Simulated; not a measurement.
Single-point calculation of Ca3SbN

The run: single-point calculation of Ca3SbN (Pm-3m, 5 atoms in the cell). Method and program: DFT, r2SCAN, plane waves, PAW (unnamed code).

The structure derives from an entry of the Crystallography Open Database.

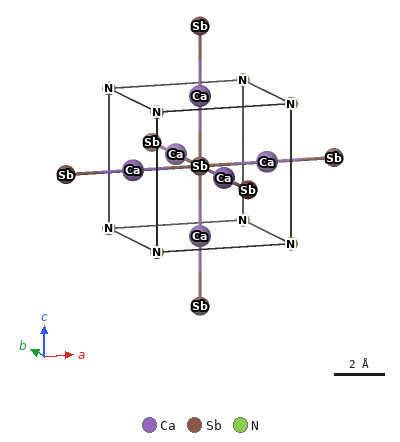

Fig. 1: The input geometry (ball-and-stick view of the cell of the calculation, seen slightly off an axis; bonded neighbours outside the cell are drawn too).

### What the run reported

- outcome: refused by the program
- space group (tolerance 0.01 Å): Pm-3m (221)
- hardware: 1 thread of an Arm (aarch64) CPU, shared host

### Diagnosis

Settings chosen away from the usual ones: scf.occupations.method set to cold (from gaussian); scf.occupations.width set to 0.001 (from 0.1); hamiltonian.pseudopotentials set to {"kind": "paw", "source": "jth"}; basis.ecutwfc removed. The program refused the input: “memory limit exceeded: the `energy derivatives` phase needs 3.27 GiB against the run's memory maximum of 2.50 GiB; largest carriers: converged xc re-evaluation 1.08 GiB, ion tables 0.91 GiB, wavefunctions 0.33 GiB, unmodelled-tail allowance 0.28 GiB, density mixer 0.25 GiB …”

### The input
```yaml
crystal:
  lattice:
    - [5.7469590626, 0.0, 0.0]
    - [0.0, 5.7469590626, 0.0]
    - [0.0, 0.0, 5.7469590626]
  atoms:
    - { symbol: Ca, position: [0.0, 0.5, 0.5] }
    - { symbol: Ca, position: [0.5, 0.0, 0.5] }
    - { symbol: Ca, position: [0.5, 0.5, 0.0] }
    - { symbol: Sb, position: [0.5, 0.5, 0.5] }
    - { symbol: "N", position: [0.0, 0.0, 0.0] }
kpoints:
  mp_grid: { grid: [6, 6, 6] }
hamiltonian:
  xc: r2scan
  pseudopotentials: { kind: paw, source: jth }
scf:
  occupations: { method: cold, width: 0.001 }
output:
  forces: true
  eigenvalues: true
  stress: true
```

Launched with:
```bash
dft run input.yaml --threads 1 --pin off --max-ram 2560MiB --backend cpu --events-out ev --progress --plain --runs-dir out
```

### Log
```
Warning: [file] the checks of this Ca dataset prove no rule for summing its radial tables, as where they were carried onto another mesh than they were made on, and Gregory's rule is taken, under which a leading mesh point left out moves its sums only by what lay on the interval it spanned. That does not make them correct, and they differ from Quantum ESPRESSO's on this file; a re-export a fraction of a mesh step off can move them. hamiltonian.pseudopotentials.radial_quadrature: simpson_from_first_knot sums it by `pw.x`'s rule; on a PAW file no value gives `pw.x`'s numbers. What more to know: hamiltonian.pseudopotentials.radial_quadrature, in the input reference
Warning: [file] the checks of this Sb dataset prove no rule for summing its radial tables, as where they were carried onto another mesh than they were made on, and Gregory's rule is taken, under which a leading mesh point left out moves its sums only by what lay on the interval it spanned. That does not make them correct, and they differ from Quantum ESPRESSO's on this file; a re-export a fraction of a mesh step off can move them. hamiltonian.pseudopotentials.radial_quadrature: simpson_from_first_knot sums it by `pw.x`'s rule; on a PAW file no value gives `pw.x`'s numbers. What more to know: hamiltonian.pseudopotentials.radial_quadrature, in the input reference
Warning: [file] the checks of this N dataset prove no rule for summing its radial tables, as where they were carried onto another mesh than they were made on, and Gregory's rule is taken, under which a leading mesh point left out moves its sums only by what lay on the interval it spanned. That does not make them correct, and they differ from Quantum ESPRESSO's on this file; a re-export a fraction of a mesh step off can move them. hamiltonian.pseudopotentials.radial_quadrature: simpson_from_first_knot sums it by `pw.x`'s rule; on a PAW file no value gives `pw.x`'s numbers. What more to know: hamiltonian.pseudopotentials.radial_quadrature, in the input reference
Engine: dft, aarch64-unknown-linux-gnu
Pseudopotentials: kind: paw
Pseudopotential: Ca, paw, valence charge 10, recommended cutoff 870 eV (normal), Ca.paw
Pseudopotential: Sb, paw, valence charge 15, recommended cutoff 1950 eV (normal), Sb.paw
Pseudopotential: N, paw, valence charge 5, recommended cutoff 1320 eV (normal), N.paw
Functional definition: r2SCAN
  parameter k0 = 0.174
  parameter k1 = 0.065
  parameter a1 = 4.9479
  exchange = r2scan_x(k0 = k0, k1 = k1, a1 = a1)
  correlation = r2scan_c
Error: memory limit exceeded: the `energy derivatives` phase needs 3.27 GiB against the run's memory maximum of 2.50 GiB; largest carriers: converged xc re-evaluation 1.08 GiB, ion tables 0.91 GiB, wavefunctions 0.33 GiB, unmodelled-tail allowance 0.28 GiB, density mixer 0.25 GiB; this run sums exchange and correlation above basis.xc_grid: 1 (its plan line states the level, which a resume's fixed deck keeps): xc box scratch, where this phase holds it, is freed by typing basis.xc_grid: 1 where that is served, the dense box, on which forces and the stress change with where the atoms sit on the grid; above 1 it holds sets of fields, each of the dense FFT grid's size, one where xc_sum_sets_ram_shed is told, and more where that grid is small for the threads, which a lower --threads can ease, or where more sets divide its points along the first axis more evenly among the threads; basis.xc_grid: 2 can take less where it holds more than four sets; beside a kernel that the sum folds it holds no such fields, which stand under nonlocal-correlation fold; on files that bring a core charge a lower level frees more under converged xc re-evaluation or converged xc re-evaluation excess, where this phase holds it, and far more under ion tables or, behind the SCF, source scf tables, which hold that charge on the exchange–correlation grid, the cube of the level in points for each point of the dense grid (where the key is left out runs that use forces, runs that use the stress, dielectric runs by a finite field, finite-displacement phonons, runs of phonons.displacement_patterns under a GGA or a meta-GGA, phonons by method: dfpt, dielectric runs by the response, runs on support functions, runs on PAW files under a meta-GGA or a hybrid on one, runs at kind: all_electron or under a hybrid on a GGA, runs under a text's formulas of a gradient, and runs on PAW files that evaluate rPW86 or Becke's exchange or LYP's correlation can take a finer level, which can go by the root key accuracy; a number is taken as typed; a frozen pass over a finer state takes that state's level too); a lower level also moves a phonon response's frequencies, a U that a linear-response series measures and a field's Born charges, by the response (dielectric, § Limitations, in the input reference) or by a finite field; with basis.ecutrho_ratio left out a phonons.method: dfpt run under a GGA can take a denser grid at level 1, and more memory; under checkpoint.post_process_only, output.atomic_orbital_hamiltonian's pass stands at its saved state's level: that level is lowered only in the run that saves the state, and a lower --threads takes less chiefly on a dense grid that is small for the threads; a spill directory would not be enough: with 20 of 20 wavefunction blocks spilled the largest phase would still need 2.96 GiB
with nothing else changed it takes a maximum of at least 3.27 GiB, with nothing to spare, and 3.60 GiB leaves up to a tenth: --max-ram 3.60GiB where that set the maximum, else more of the term that did, and with no share typed, where 3.60 GiB is over 0.88 of the host's memory or its container's limit, a share of 0.88 or more that holds the maximum too (--max-ram-frac F), where one does; The budget is ten elevenths of this run's memory maximum, which was set by `override`, `--max-ram`. Only more of that lifts it, as far as the next of its terms, where there is one: `probe`, the memory found free on the host or within its container's limit (plus what this process already holds); `hard-limit-fraction`, `--max-ram-frac`'s share of the host's memory or its container's limit, at most the whole. Or run on fewer --threads (every phase holds memory for each worker), or reduce the deck (k-points, bands, cutoff, basis.xc_grid; a resume cannot: its deck is fixed); --dry-run prints the memory plan (there is none under scf.eigensolver.kind: dense, nor of a phonons: deck that is refused for the q-mesh of its integrals; under relax.cell it leaves out what runs after the relaxation; the manual's page Python interface lists what else it leaves out, under The engine at run.memory_plan())
```

The unnamed-code run behind this (5 atoms in its input) lasted 2.2 s of wall time on one thread (processor not recorded). The unnamed code was a development build.
